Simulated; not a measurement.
```xyz
8
Lattice="4.3570 0.0000 0.0000 0.0000 4.3570 0.0000 0.0000 0.0000 4.3570" Properties=species:S:1:pos:R:3 pbc="T T T"
Mn    0.0000    0.0000    0.0000
Mn    2.1785    2.1785    0.0000
Mn    2.1785    0.0000    2.1785
Mn    0.0000    2.1785    2.1785
O     2.1785    0.0000    0.0000
O     0.0000    2.1785    0.0000
O     0.0000    0.0000    2.1785
O     2.1785    2.1785    2.1785
```

Space group Fm-3m; a cell that goes back to a database of computed crystals (as listed there, or changed since), not necessarily the ambient phase; computed pressure about 21 GPa in this cell; spin-polarised.

Computed with Kohn-Sham DFT of a periodic cell, HF, built-in PAW.

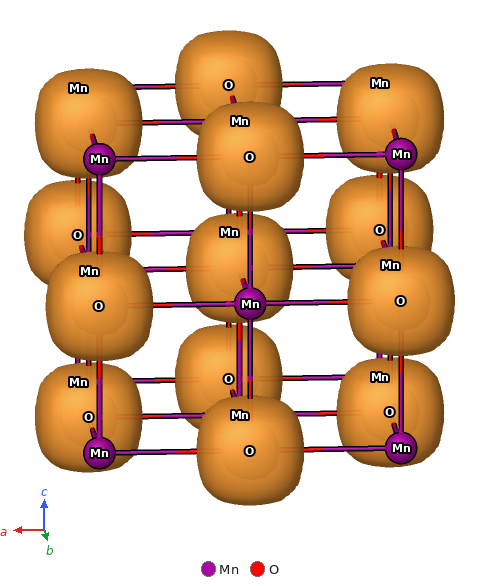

MnO. Isosurface of the electron localisation function at 0.75 (orange), seen at an oblique angle. Only the valence region is drawn (cores and ρ < 0.01 e/Å³ removed). Sticks mark near contacts.

Core electrons are frozen (PAW), and the valence fields are smoothed inside the atomic spheres.

### Where are the electrons localised?

The surface consists of four regions wrapped around O (the valence shell of each), counted in one cell of 8 atoms. Any copies at cell faces, edges or corners count once.

Values along some short contacts:
Mn–O (2.18 Å): the ELF peaks at about 0.80 in the valence shell of O, 0.6 Å from its nucleus, and is about 0.10 at the midpoint; no shared electron pair shows on this line.

### Does the calculation give a band gap?

It is gapped, with a Kohn–Sham gap of 11.6 eV on the k-point mesh (the band edges may lie off the mesh, which would make the gap smaller).

### Which magnetic arrangement did the calculation end in?

Parallel moments, as they must be, since the calculation's own cell holds one magnetic site; site moments Mn: +4.4 μB (×4) in one cell of 8 atoms, with smaller moments on O (up to +0.16 μB).

Time and hardware: the HF single point behind this (2 atoms in its input) took 19 s on 2 threads of Arm Neoverse V1, with a peak memory of 0.53 GiB. The command was `dft run input.yaml --threads 2 --pin off --max-ram 5632MiB --backend cpu --events-out ev --progress --plain --runs-dir out`. The host was shared with other jobs. The program was a development build.
